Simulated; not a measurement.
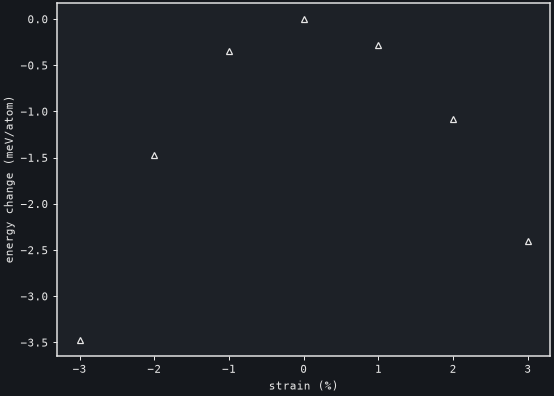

The plot gives the computed energy change against strain.

Method: energy, stress and cell of a relaxed crystal along a series of strains, atoms and what the cell freedom names relaxed within the symmetry; stress is positive in compression; plane waves with PAW datasets, Γ-centred k mesh; energies extrapolated to zero smearing. Level: r2SCAN, no spin polarisation.

For which of these solids was it computed?
A. Ti, Im-3m (No. 229), 17.2 Å³/atom, strain kind uniaxial c
B. Si, P6_3/mmc (No. 194), 20.2 Å³/atom, strain kind shear ca
C. ZnO, P6_3mc (No. 186), 11.8 Å³/atom, strain kind uniaxial c

A, Ti: energy change from −3.47 meV/atom to 0.00 meV/atom. The others give: ZnO, energy change from 0.00 meV/atom to 16.59 meV/atom; Si, energy change from 0.00 meV/atom to 27.13 meV/atom.

For Si, limits of the calculation: a crossing between the sampled k points may be missed.

For Ti, limits of the calculation: given cell is unstable to this strain.

Cost: 19 timed runs behind this (inputs of 2 to 4 atoms) needed 3.9 s to 7.4 min of wall time each (median 3.4 min), on one thread of various AMD EPYC, Arm Neoverse and Intel Xeon processors. The hosts were shared, and the program was a development build.
